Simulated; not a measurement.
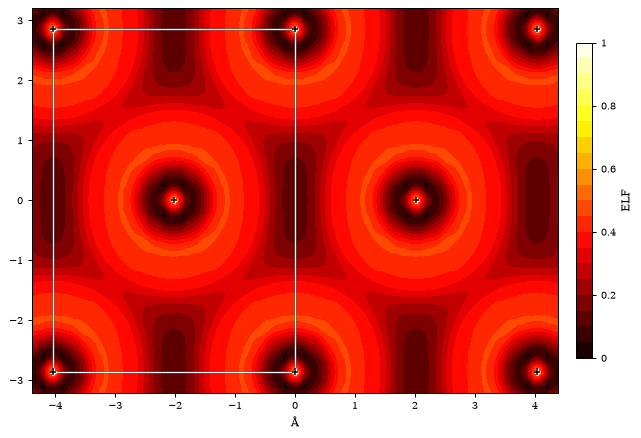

The ELF on a plane through atoms (crosses mark nuclei in the plane).

Theory: Kohn-Sham DFT of a periodic cell, PBEsol, built-in PAW.

Candidates:
A. SiNi, a = 4.50 Å, b = 4.50 Å, c = 4.50 Å, α = 90.00°, β = 90.00°, γ = 90.00°. Space group P2₁3; a cell that goes back to a database of computed crystals (as listed there, or changed since), not necessarily the ambient phase; computed pressure about −5 GPa in this cell; the program warned that a starting moment wasn't kept; spin-polarised, but the moments vanished.
B. Bi, a = 4.04 Å, b = 4.04 Å, c = 4.04 Å, α = 90.00°, β = 90.00°, γ = 90.00°. Space group Im-3m; a cell that goes back to a database of computed crystals (as listed there, or changed since), not necessarily the ambient phase; computed pressure about −5 GPa in this cell.

Question: Which candidate gave the map?

Answer: Candidate B: Bi on the (101) plane of the conventional cell, which holds Bi. Bi–Bi (3.50 Å): the ELF is about 0.30 at the midpoint.

Of two timed runs behind this (PBEsol single point), the shorter took 2 s of wall time and the longer 5.3 s, on 1 to 4 threads of Intel Xeon 6975P-C (Granite Rapids) or Intel Xeon at 2.3 GHz. The hosts were shared, and the program was a development build.
